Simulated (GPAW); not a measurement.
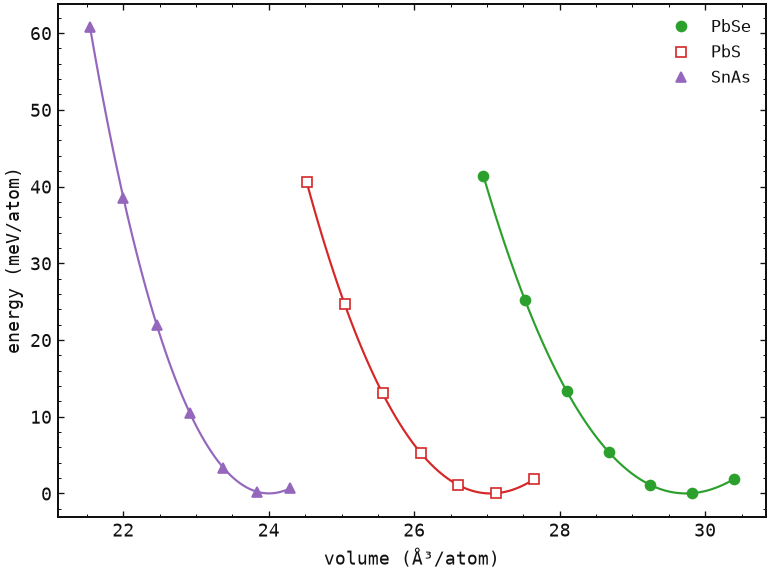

Method: PAW DFT in plane waves, on a grid or in atomic orbitals, no spin polarisation; energies at scaled volumes of the given cell, shape and fractions fixed, counted from the fit's minimum, third-order Birch-Murnaghan fit (GPAW 26.7.0). Level: revPBE with D3.

occupations Fermi–Dirac; smearing width 0.05 eV; potentials GPAW PAW data sets (gpaw data 1.2.1); wave cutoff 600 eV.

Energy against volume, with one curve for each compound, for PbS, PbSe and SnAs (all in space group Fm-3m (No. 225)).

Settings that differ: PbSe: k mesh 6×6×6; PbS: k mesh 6×6×6; SnAs: k mesh 7×7×7.

The fitted equilibrium volumes, smallest first, are SnAs 24.003, PbS 27.050, PbSe 29.735 Å³/atom. The fitted bulk moduli, smallest first, are PbSe 42.8, PbS 46.6, SnAs 61.9 GPa.

Caveats: spin-orbit coupling left out, heavy elements (PbSe, PbS).

Timing: 3 timed runs behind this (revPBE+D3 equation of state; inputs of 2 atoms) took 45 to 72 s of wall time each, on one thread of various AMD EPYC and Arm Neoverse processors. The hosts were shared with other jobs.
